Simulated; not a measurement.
Consider SiC$_{3}$.

The calculation's input:

```
crystal:
  lattice:
    - [1.4176586663, -2.4554568379, 0.0]
    - [0.0, 0.0, -4.7120158777]
    - [4.2529759989, 2.4554568379, 0.0]
  atoms:
    - { symbol: C, position: [0.5, 0.9371745128, 0.1666666667] }
    - { symbol: C, position: [0.0, 0.9371745128, 0.6666666667] }
    - { symbol: Si, position: [0.0, 0.4371745128, 0.3333333333] }
    - { symbol: C, position: [0.5, 0.4371745128, 0.8333333333] }
    - { symbol: C, position: [0.5, 0.5628254872, 0.1666666667] }
    - { symbol: C, position: [0.0, 0.5628254872, 0.6666666667] }
    - { symbol: Si, position: [0.0, 0.0628254872, 0.3333333333] }
    - { symbol: C, position: [0.5, 0.0628254872, 0.8333333333] }
basis:
  ecutwfc: 500
kpoints:
  mp_grid: { grid: [8, 6, 6] }
hamiltonian:
  xc: r2scan
scf:
  occupations: { method: gaussian, width: 0.02 }
output:
  forces: true
  stress: true
  eigenvalues: true
  write_density: true
  write_potential: true
  elf: true
  volumetric_format: npy
relax:
  adjacent_minimum: "off"
  f_tol: 0.015
  max_steps: 60
  cell: { stress_tol: 0.15 }
```

Command:

```sh
dft run input.yaml --threads 1 --pin off --max-ram 2560MiB --backend cpu --events-out ev --progress --plain --runs-dir out
```

Below, planes, directions and counts refer to the conventional cell (a = 2.79 Å, b = 4.83 Å, c = 4.95 Å, α = 90.00°, β = 90.00°, γ = 90.00°).

The fields are those of the run's last geometry, not of the input's.

Space group Pmm2; a cell that goes back to a database of computed crystals (as listed there, or changed since), not necessarily the ambient phase.

Theory: DFT r2SCAN, scalar-relativistic, plane waves, PAW.

### Predict the valence pseudo-density and electron localisation function between the atoms.

Si–Si (2.15 Å): the density is about 0.84 e/Å³ at the midpoint; the ELF peaks at about 1 between the atoms; a covalent bond.

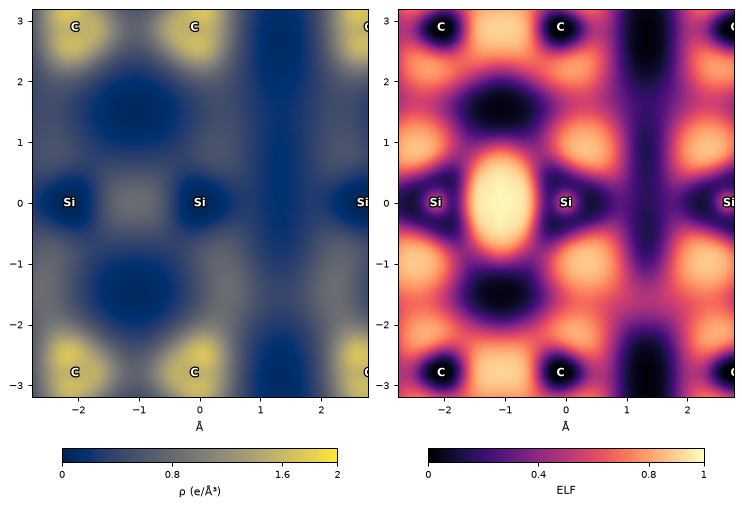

Computed valence pseudo-density and electron localisation function on the (101̄) plane of the conventional cell, in this order. Atoms just off the plane (C, 0.7 Å away) can leave unmarked features too.

The density is the valence pseudo-density of a PAW calculation; it isn't the true density close to the nuclei.

Timing: the r2SCAN cell relaxation behind this (8 atoms in its input) took 8 min of wall time on one thread of Intel Xeon at 2.5 GHz (Skylake/Cascade Lake), with a peak memory of 0.56 GiB. The host was shared, so the time is rough. The program was a development build.
